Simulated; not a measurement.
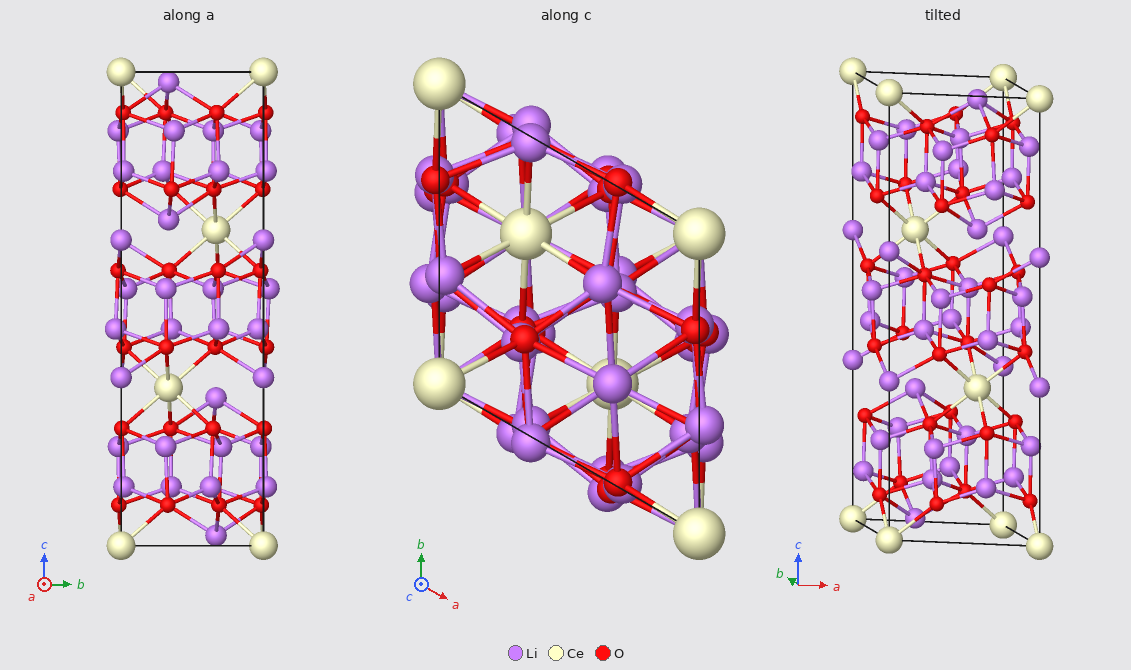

View along the a axis, along the c axis and slightly off an axis, drawn as a ball-and-stick model. Thin lines show the conventional unit cell, with boundary atoms drawn in all their periodic places.

The bonds drawn are Ce–O up to 2.84 Å, Li–O up to 2.37 Å (cut-off distances).

The composition is Li8CeO6.

**Describe the coordination of O.**

Five Li and one Ce.

**How many neighbours does Ce have, and of what kind?**

Six O in an octahedral arrangement.

**Describe the connectivity.**

With all bonds counted the structure is a three-dimensional framework. Leaving out the bonds to Li, what remains is separate CeO6 groups.

The structure was taken from a structure listed in the Materials Project. Earlier steps of the study may have refined or changed the cell and positions. It was run through an electronic-structure code as a DFT input.

Run time: the run behind this (15 atoms in its input) needed 14 s (wall time) on one thread of Arm Neoverse V2. The host was shared, and the program was a development build.
